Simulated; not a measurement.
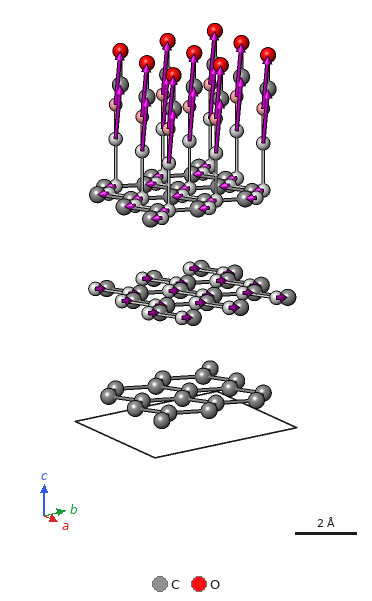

This is a constrained relaxation of a slab of composition C7O (cut from the Fmmm phase). The starting structure is drawn faded, the final one solid; purple arrows show the displacements, at their true length.

The picture is a ball-and-stick view of the 3 × 3 repeat of the cell, outlined in the plane, without the vacuum, seen slightly off an axis.

Case: CO put at a top C site. The slab is the (0 0 1) face of C with CO on it. 2 atoms are held fixed.

All numbers below come from DFT PBE+D3(BJ), scalar-relativistic, plane waves, PAW. Set-up: plane-wave cutoff 420 eV; k-point mesh 12 × 12 × 1; occupations gaussian; smearing width 0.05 eV; no spin polarisation; dipole correction; atoms relaxed in a fixed cell; force threshold 0.03 eV/Å; at most 70 steps.

Question: What happened in the run?

Answer: The largest moves, 1.81 Å, are those of C and O atoms. By element the largest moves are C 1.81 Å, O 1.79 Å. The cell stays as it was. Among the contacts that change: C–C 1.580 → 3.440 Å, C–C 2.126 → 3.829 Å, C–C 2.126 → 3.501 Å, C–O 1.150 → 1.134 Å. Near contacts open: C–C (1.58 → 3.44 Å). The energy falls by 2.769 eV per cell of the calculation in 15 accepted moves (16 points after the start). The largest force component goes from 5.1 to 0.025 eV/Å. The line search rejected the trial step at point 12 of the run, counted from 0. The run may lie on a higher electronic state than the lowest, so the end point isn't shown to be the ground-state structure. The run took 5 min on 1 thread of Intel(R) Xeon(R) Platinum 8488C (Sapphire Rapids), on a shared host, peak memory 0.46 GiB.

Limits of the set-up: the periodic images lie only 2.5 Å apart, so the values are limited by the cell's size.
